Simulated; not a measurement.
Structure data:

```
Y Ni C
1.0
     3.56172    0.00000    0.00000
     0.00000    4.42497    0.00000
     0.00000    0.00000    5.90162
Y Ni C
2 2 4
Direct
  0.00000 0.50000 0.50314
  0.00000 0.00000 0.00314
  0.50000 0.50000 0.11343
  0.50000 0.00000 0.61343
  0.50000 0.65262 0.80322
  0.50000 0.34738 0.80322
  0.50000 0.15262 0.30322
  0.50000 0.84738 0.30322
```

Give a crystallographic description of this input.

The structure is one of YNiC2. The lattice is base-centred orthorhombic and the space group Amm2 (No. 38). One cell contains 2 Y, 2 Ni, 4 C, 8 atoms in all. Each Y has eight C at 2.60 to 2.63 Å. Every Ni atom has four C at 1.90 to 1.95 Å as neighbours. C is coordinated by four Y, two Ni and one C (2.60 to 2.63 Å to Y, 1.90 to 1.95 Å to Ni, 1.35 Å to C). The bonds build a three-dimensional framework.

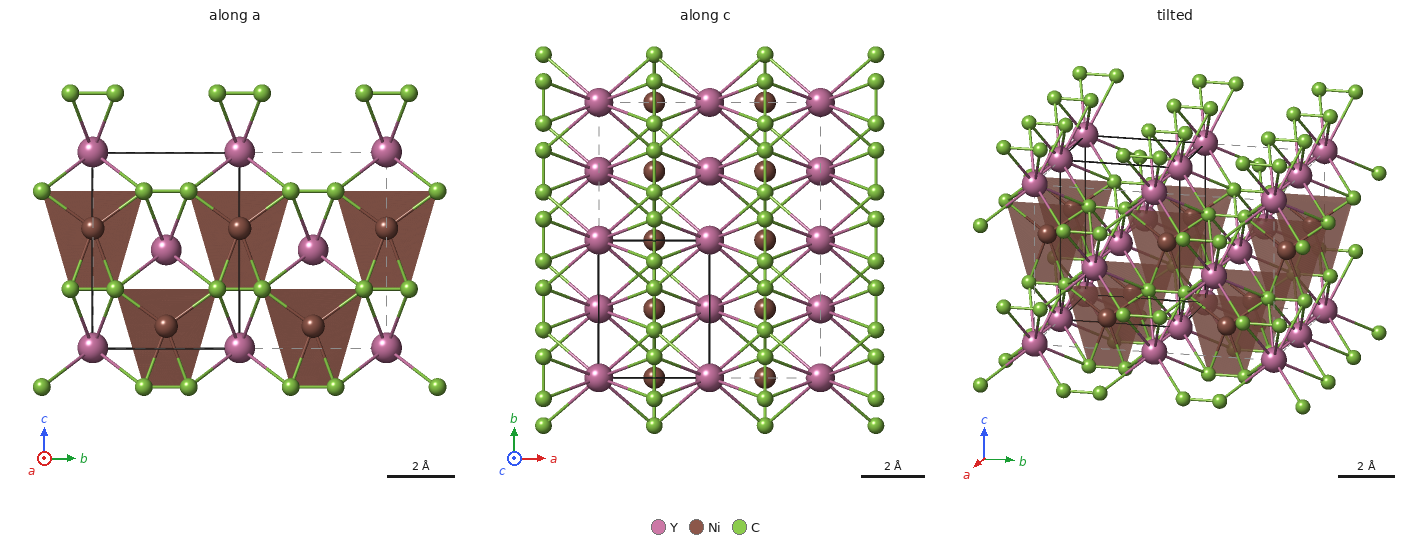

This polyhedral model is shown along the a axis, along the c axis and slightly off an axis. The conventional unit cell (solid box) is repeated to 2×2×1 cells. Some neighbours outside the box are added. Colours: yttrium pink, nickel brown, carbon green.

Origin of the cell: a structure listed in the Materials Project. The cell was then strained or its atoms displaced on purpose. It was the input of a calculation with the program.

The run behind this (4 atoms in its input) took 21 s on 2 threads of Arm Neoverse V2, with a peak memory of 0.53 GiB. Command: `dft run input.yaml --threads 2 --pin off --max-ram 6144MiB --backend cpu --events-out ev --progress --plain --runs-dir out`. The host was shared with other jobs. The program was a development build.
